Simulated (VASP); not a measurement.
**Two runs on Si**

System: Si (defect cell, 23 atoms in the cell).
Method of run 1: Kohn-Sham DFT of a periodic cell, PBEsol, VASP PAW PBE potentials, recommended, spin-polarised (VASP 6.6.1).

The structure derives from an entry of the Crystallography Open Database. 

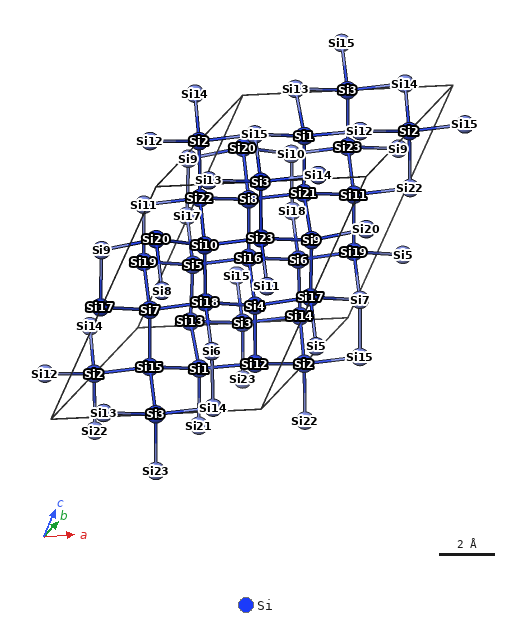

Fig. 1: The structure (ball-and-stick view of the reduced cell, seen at an oblique angle; neighbours outside the cell are drawn fainter; atoms are numbered from 1 in the order of the input).

### INCAR, run 1
```
ALGO     = Normal         # electronic algorithm
EDIFF    = 1E-5           # SCF threshold, eV
ENCUT    = 350            # plane-wave cutoff, eV
GGA      = PS             # functional
ISIF     = 2              # what is computed and relaxed
ISMEAR   = 0              # smearing method
ISPIN    = 2              # spin polarisation
ISYM     = 0            
LASPH    = T              # aspherical terms in the spheres
LCHARG   = F              # write CHGCAR
LORBIT   = 11             # projections on sites
LREAL    = Auto         
LWAVE    = F              # write WAVECAR
MAGMOM   = 0 0 0 0 0 0 0 0 0 0 0 0.75 0.75 0.75 0 0 0 0 0 0.75 0 0 0 # initial moments
NELECT   = 91.0         
NELM     = 120            # most SCF steps
PREC     = Accurate       # precision mode
SIGMA    = 0.03           # smearing width, eV
```

### KPOINTS, run 1
```
k-points
0
Gamma
  2 3 3
```

### POSCAR, run 1
```
Si                                      
1.0
    0.0000000000      8.1555000000      8.1555000000
    5.4370000000      0.0000000000      5.4370000000
    5.4370000000      5.4370000000      0.0000000000
  Si            
    23
Direct
     0.9988644568196917    0.0014391753154177    0.5015369956374441
     0.9986868252762925    0.5000029894086657    0.0019600088089616
     0.0000260105860472    0.4981590471738072    0.5009812638449583
     0.3295015959813825    0.0000167494329164    0.0008067768532833
     0.3281206651984724    0.0014208618941822    0.5058562796567109
     0.3288787155704308    0.5036101292929285    0.0022956413510873
     0.3319312607703607    0.5002483184498751    0.5010233986768526
     0.6653767668820303    0.0052745565898838    0.0054637925808149
     0.6689580717198303    0.0030007153929532    0.4927922539234638
     0.6684577437439820    0.4939120254727055    0.0027041354402581
     0.6668523507054381    0.5003509501132005    0.5005318949842036
     0.0780923003325485    0.1212427474909649    0.1224676497945939
     0.0772846807069325    0.1191776817867637    0.6452534273289368
     0.0785597890804587    0.6385303570081797    0.1222160938342495
     0.0807788606520326    0.6261883057606593    0.6268245094187149
     0.4121305135648169    0.1264466098089826    0.1285351497160109
     0.4179494548400054    0.1236761407385754    0.6241992403120576
     0.4176653631701792    0.6235698286035817    0.1244689595496001
     0.4160863581506093    0.6253264632180020    0.6262101881316680
     0.7685669915000769    0.1171658970219881    0.1157546373521775
     0.7485702901010900    0.1232041377288230    0.6289986195064728
     0.7485285984071034    0.6289624614601381    0.1233880794342555
     0.7496673362401933    0.6267778508368163    0.6265120038632432
```

Launched with:
```bash
cat potpaw_PBE.64/Si/POTCAR > POTCAR
mpirun -np 1 vasp_std > vasp.out
```

Hardware: 1 thread of Intel Xeon (Granite Rapids), 64 GiB of memory available, shared host.

### OSZICAR and lines of OUTCAR (run 1)
```
N       E                     dE             d eps       ncg     rms          rms(c)
DAV:   1     0.167685194147E+03    0.16769E+03   -0.27405E+04  2360   0.925E+02
DAV:   2    -0.118319076093E+03   -0.28600E+03   -0.27414E+03  2928   0.157E+02
DAV:   3    -0.135670366191E+03   -0.17351E+02   -0.17070E+02  2944   0.364E+01
DAV:   4    -0.136048870282E+03   -0.37850E+00   -0.37663E+00  2960   0.662E+00
DAV:   5    -0.136058267951E+03   -0.93977E-02   -0.93872E-02  2992   0.984E-01    0.163E+01
DAV:   6    -0.134309532157E+03    0.17487E+01   -0.25824E+00  2792   0.426E+00    0.941E+00
DAV:   7    -0.133846801658E+03    0.46273E+00   -0.19442E+00  2856   0.352E+00    0.234E+00
DAV:   8    -0.133821054640E+03    0.25747E-01   -0.26130E-01  2861   0.157E+00    0.121E+00
DAV:   9    -0.133822417654E+03   -0.13630E-02   -0.42376E-02  2920   0.572E-01    0.458E-01
DAV:  10    -0.133822728713E+03   -0.31106E-03   -0.85766E-03  3032   0.283E-01    0.238E-01
DAV:  11    -0.133822824852E+03   -0.96139E-04   -0.46428E-03  2848   0.189E-01    0.129E-01
DAV:  12    -0.133822997013E+03   -0.17216E-03   -0.71839E-04  2784   0.831E-02    0.585E-02
DAV:  13    -0.133823043490E+03   -0.46477E-04   -0.15955E-04  2944   0.350E-02    0.360E-02
DAV:  14    -0.133823062972E+03   -0.19482E-04   -0.48236E-05  2592   0.199E-02    0.154E-02
DAV:  15    -0.133823072741E+03   -0.97695E-05   -0.18540E-05  1842   0.119E-02
   1 F= -.13382307E+03 E0= -.13382025E+03  d E =-.564573E-02  mag=     0.0499
[... from OUTCAR:]
  free energy    TOTEN  =      -133.82307274 eV
  energy without entropy =     -133.81742701  energy(sigma->0) =     -133.82024988
 E-fermi :   4.9765     XC(G=0):  -9.3630     alpha+bet :-11.4365
  free  energy   TOTEN  =      -133.8230727413 eV
  energy  without entropy=     -133.8174270115  energy(sigma->0) =     -133.82024988
```

Run 2 used a changed input.

### The two runs side by side

```tsv
quantity	run 1	run 2
outcome	converged	converged
free energy per atom (eV)	−5.8184	−5.8153
gap on the mesh (eV)	0.00	0.00
net moment of the cell (μB)	0.05	1.00
largest force (eV/Å)	0.442	0.407
SCF iterations	15	13
irreducible k-points	10	10
plane waves at Γ	7219	7219
```

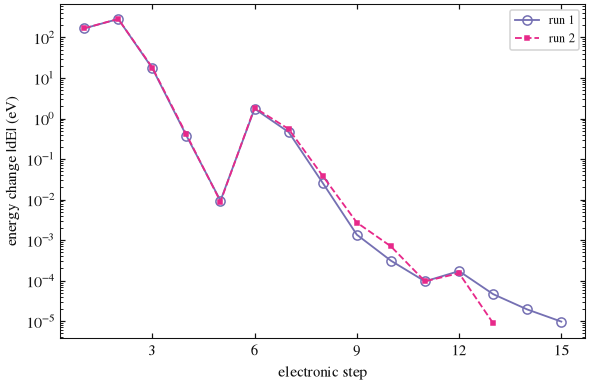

Fig. 2: Convergence of the two runs: energy change |dE| against the electronic step. Run 1 takes 15 steps in all, and run 2 takes 13.

What was changed in the input?

The change (lines with − go, lines with + come):
```diff
-MAGMOM   = 0 0 0 0 0 0 0 0 0 0 0 0.75 0.75 0.75 0 0 0 0 0 0.75 0 0 0 # initial moments
+MAGMOM   = 0 0 0 0 0 0 0 0 0 0 0 0.25 0.25 0.25 0 0 0 0 0 0.25 0 0 0 # initial moments
+NUPDOWN  = 1              # fixed moment
```

The total moment is fixed by the input in run 2, so the state need not be the lowest. With the same functional and potentials, run 2 lies 3.1 meV per atom higher. The net moment of the cell goes from 0.05 to 1.00 μB. The largest force goes from 0.442 to 0.407 eV/Å. The SCF takes 13 iterations against 15.

### OSZICAR and lines of OUTCAR (run 2)
```
N       E                     dE             d eps       ncg     rms          rms(c)
DAV:   1     0.168927593586E+03    0.16893E+03   -0.27505E+04  2320   0.941E+02
DAV:   2    -0.117684937339E+03   -0.28661E+03   -0.27565E+03  2814   0.159E+02
DAV:   3    -0.135782311197E+03   -0.18097E+02   -0.17693E+02  2904   0.371E+01
DAV:   4    -0.136186983165E+03   -0.40467E+00   -0.40285E+00  2912   0.676E+00
DAV:   5    -0.136195883560E+03   -0.89004E-02   -0.88890E-02  2880   0.990E-01    0.161E+01
DAV:   6    -0.134338690092E+03    0.18572E+01   -0.23697E+00  2808   0.404E+00    0.936E+00
DAV:   7    -0.133787387778E+03    0.55130E+00   -0.20901E+00  2760   0.368E+00    0.187E+00
DAV:   8    -0.133749004018E+03    0.38384E-01   -0.41010E-01  2840   0.196E+00    0.110E+00
DAV:   9    -0.133751721224E+03   -0.27172E-02   -0.46464E-02  2736   0.712E-01    0.425E-01
DAV:  10    -0.133752423335E+03   -0.70211E-03   -0.58059E-03  2936   0.236E-01    0.255E-01
DAV:  11    -0.133752519648E+03   -0.96313E-04   -0.28762E-03  2840   0.151E-01    0.132E-01
DAV:  12    -0.133752672292E+03   -0.15264E-03   -0.47944E-04  2720   0.730E-02    0.435E-02
DAV:  13    -0.133752681212E+03   -0.89202E-05   -0.71127E-05  2792   0.264E-02
   1 F= -.13375268E+03 E0= -.13375048E+03  d E =-.440910E-02  mag=     1.0000
[... from OUTCAR:]
  free energy    TOTEN  =      -133.75268121 eV
  energy without entropy =     -133.74827211  energy(sigma->0) =     -133.75047666
 E-fermi :   4.8110     XC(G=0):  -9.3628     alpha+bet :-11.4365
  free  energy   TOTEN  =      -133.7526812123 eV
  energy  without entropy=     -133.7482721103  energy(sigma->0) =     -133.75047666
```

Run times: of two timed runs behind this (PBEsol single point; inputs of 23 atoms), the shorter took 3 min of wall time and the longer 4.3 min, on one MPI rank of Intel Xeon 6975P-C (Granite Rapids). The machines were shared with other jobs, which can slow a run.
